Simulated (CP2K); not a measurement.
**A series of single points on PtS2**

System: PtS2 (3 atoms in the cell).
Method: Kohn-Sham DFT of a periodic cell, PBEsol, GTH-PBE with UZH-TZVP basis, no spin polarisation (CP2K 2026.2).

The 6 runs differ only in the geometry, by an even scaling of the cell at fixed fractional positions. The structure derives from an entry of the Crystallography Open Database.

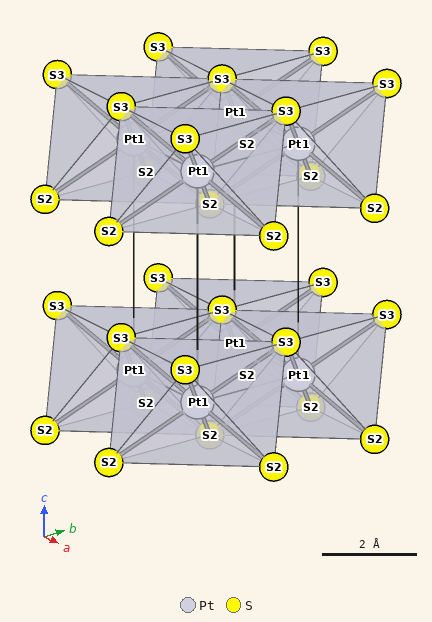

Figure 1. The structure of run 4 (polyhedral view of the cell of the calculation, seen slightly off an axis; polyhedra are completed across the faces of the cell; atoms are numbered from 1 in the order of the input).

### Input of run 4
```
&GLOBAL
  PROJECT pts2_eos
  RUN_TYPE ENERGY_FORCE
  PRINT_LEVEL LOW
&END GLOBAL
&FORCE_EVAL
  METHOD QS
  STRESS_TENSOR ANALYTICAL
  &DFT
    BASIS_SET_FILE_NAME BASIS_MOLOPT_UZH
    POTENTIAL_FILE_NAME POTENTIAL_UZH
    WFN_RESTART_FILE_NAME previous-RESTART.kp
    &MGRID
      CUTOFF 450
      REL_CUTOFF 60
      NGRIDS 5
    &END MGRID
    &QS
      METHOD GPW
      EPS_DEFAULT 1.0E-10
    &END QS
    &KPOINTS
      SCHEME MONKHORST-PACK 9 9 5
      GAMMA_CENTERED T
      SYMMETRY T
      SYMMETRY_BACKEND SPGLIB
    &END KPOINTS
    &SCF
      SCF_GUESS RESTART
      EPS_SCF 1.0E-6
      MAX_SCF 100
      ADDED_MOS 15
      CHOLESKY OFF
      EPS_EIGVAL 1.0E-7
      &DIAGONALIZATION ON
        ALGORITHM STANDARD
      &END DIAGONALIZATION
      &MIXING ON
        METHOD BROYDEN_MIXING
        ALPHA 0.4
        BETA 1.5
        NBUFFER 8
      &END MIXING
      &SMEAR ON
        METHOD FERMI_DIRAC
        ELECTRONIC_TEMPERATURE 580.23
      &END SMEAR
    &END SCF
    &XC
      &XC_FUNCTIONAL
        &GGA_X_PBE_SOL
        &END GGA_X_PBE_SOL
        &GGA_C_PBE_SOL
        &END GGA_C_PBE_SOL
      &END XC_FUNCTIONAL
    &END XC
    &PRINT
      &KPOINTS ON
      &END KPOINTS
      &MULLIKEN ON
      &END MULLIKEN
      &MO ON
        ENERGIES T
        OCCUPATION_NUMBERS T
        &EACH
          QS_SCF 0
        &END EACH
        ADD_LAST NUMERIC
      &END MO
    &END PRINT
  &END DFT
  &SUBSYS
    &CELL
      A 3.5666655845 0.0000000000 0.0000000000
      B -1.7833327923 3.0888230030 0.0000000000
      C 0.0000000000 0.0000000000 5.0721705089
      PERIODIC XYZ
    &END CELL
    &COORD
      SCALED
      Pt  0.0000000000 0.0000000000 0.0000000000
      S   0.6666666667 0.3333333333 0.7730000000
      S   0.3333333333 0.6666666667 0.2270000000
    &END COORD
    &KIND Pt
      BASIS_SET TZVP-MOLOPT-PBE-GTH-q18
      POTENTIAL GTH-PBE-q18
    &END KIND
    &KIND S
      BASIS_SET TZVP-MOLOPT-PBE-GTH-q6
      POTENTIAL GTH-PBE-q6
    &END KIND
    &PRINT
      &ATOMIC_COORDINATES ON
      &END ATOMIC_COORDINATES
      &CELL ON
      &END CELL
    &END PRINT
  &END SUBSYS
  &PRINT
    &FORCES ON
    &END FORCES
    &STRESS_TENSOR ON
    &END STRESS_TENSOR
  &END PRINT
&END FORCE_EVAL
```

Command:
```bash
OMP_NUM_THREADS=1 cp2k.psmp -i pts2_eos.inp -o pts2_eos.out
```

Run 5 differs from it as follows:
```diff
-      A 3.5666655845 0.0000000000 0.0000000000
-      B -1.7833327923 3.0888230030 0.0000000000
-      C 0.0000000000 0.0000000000 5.0721705089
+      A 3.5898263996 0.0000000000 0.0000000000
+      B -1.7949131998 3.1088808573 0.0000000000
+      C 0.0000000000 0.0000000000 5.1051076040
```

### Results, with one run withheld

| run | volume per atom (Å³) | free energy per atom, from the lowest run given (meV) | pressure (GPa) | gap on the mesh (eV) |
| --- | --- | --- | --- | --- |
| 1 | 17.165 | 116.43 | 20.42 | 1.02 |
| 2 | 17.531 | 75.25 | 15.79 | 1.00 |
| 3 | 17.896 | 44.07 | 11.64 | 0.98 |
| 4 | 18.626 | 7.62 | 4.60 | 0.94 |
| 5 | 18.992 | ? | ? | ? |
| 6 | 19.357 | 0.00 | −1.05 | 0.91 |

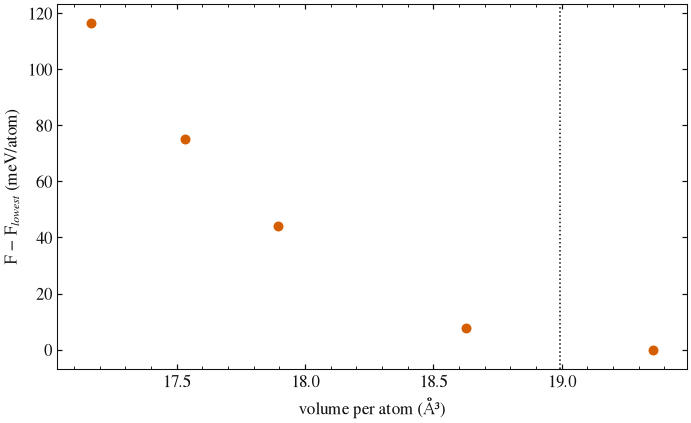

Figure 2. Free energy per atom of the runs given; the dotted line marks run 5.

Fit the runs given and predict run 5.

A cubic polynomial in V^(−2/3) (the Birch–Murnaghan form), fitted to the 5 runs given, misses them by at most 0.02 meV per atom. With x = V^(−2/3) − 0.14513 Å⁻², it reads F = 31.404 + 11270 x + 1.0064e+06 x² + 1.9957e+06 x³ (meV per atom). At run 5 it gives 0.56 meV per atom, and the run itself gives 0.59. The slope of the fit gives a pressure −dF/dV of 1.61 GPa there, and the run prints 1.62 GPa. The fit has its minimum at 19.206 Å³ per atom, where V d²F/dV² gives 140 GPa. Cell shape and fractional positions are held, so this is the stiffness under even scaling; the relaxed bulk modulus wasn't computed and can be far lower in a crystal of layers, chains or molecules like this one. The gap on the mesh goes, without turning, from 1.02 eV in run 1 to 0.91 eV in run 6; run 5 has 0.93 eV. These are gaps of this functional on this mesh, which can miss the band edges; they aren't the measured gap.

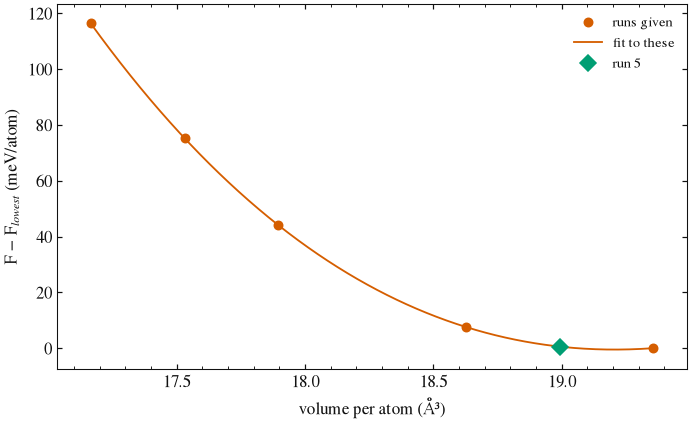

Figure 3. The fit and the withheld run.

### Some lines of the output (run 5)
```
[...]
  Fermi energy:                                                 0.28791531322752
  Total energy:                                              -140.50819193114282
  Total energy (extrapolated to T->0):                       -140.50819174719774
 MO| E(Fermi):            0.287915 a.u.          7.834574 eV
 MO| Band gap:            0.121130 a.u.          3.296119 eV
 MO| Band gap:            0.118628 a.u.          3.228025 eV
 MO| Band gap:            0.117002 a.u.          3.183778 eV
 MO| Band gap:            0.123041 a.u.          3.348121 eV
 MO| Band gap:            0.115964 a.u.          3.155547 eV
 MO| Band gap:            0.131971 a.u.          3.591108 eV
 MO| Band gap:            0.161157 a.u.          4.385306 eV
 MO| Band gap:            0.139836 a.u.          3.805133 eV
 MO| Band gap:            0.117527 a.u.          3.198082 eV
 MO| Band gap:            0.116066 a.u.          3.158320 eV
```

Notes: Spin–orbit coupling is left out, which matters for Pt.

Time and hardware: 6 timed runs behind this (PBEsol single point; inputs of 3 atoms) needed 25 to 29 s of wall time each (median 28 s), on one thread of Arm Neoverse V2. The hosts were shared with other jobs, which can slow a run.
